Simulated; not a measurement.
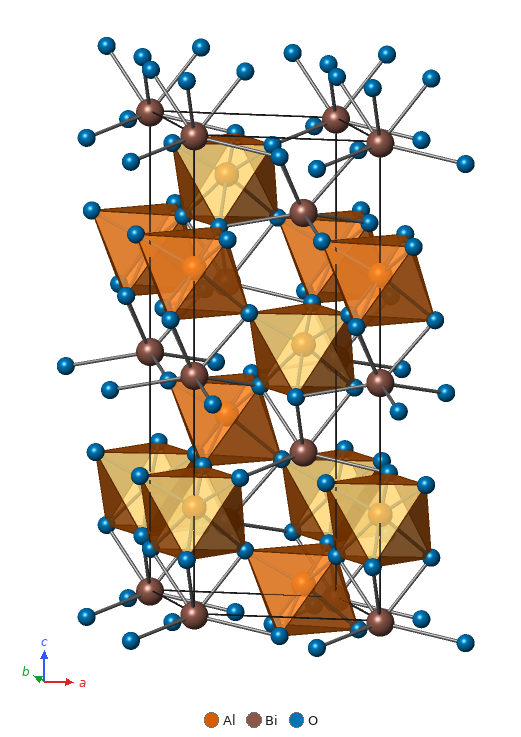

Polyhedral drawing of the structure, looking slightly off an axis. The conventional unit cell is drawn as a box. Some neighbours outside the box are added.

Edges and angles: a = 5.424 Å, b = 5.424 Å, c = 13.482 Å, α = 90.00°, β = 90.00°, γ = 120.00°.

The composition is AlBiO3.

Q: To which lattice type does it belong?

A: Rhombohedral (trigonal R) lattice; the crystal system is trigonal.

Q: Describe the environment of the O atoms.

A: Two Al and two Bi (about 1.9 to 2.0 Å to Al, 2.3 to 2.5 Å to Bi).

Q: Describe the connectivity.

A: The bonds build a three-dimensional framework.

Q: Name the polyhedra and say how they connect.

A: The polyhedra are AlO6 octahedra; they share corners.

Provenance: a structure listed in the Materials Project. The final geometry of a relaxation with DFT, PBE, plane waves, PAW is shown.

The PBE relaxation behind this (10 atoms in its input) took 84 s of wall time on 4 threads of Intel Xeon at 2.5 GHz (Skylake/Cascade Lake), with a peak memory of 0.52 GiB. The host was shared, so the time is rough. The program was a development build.
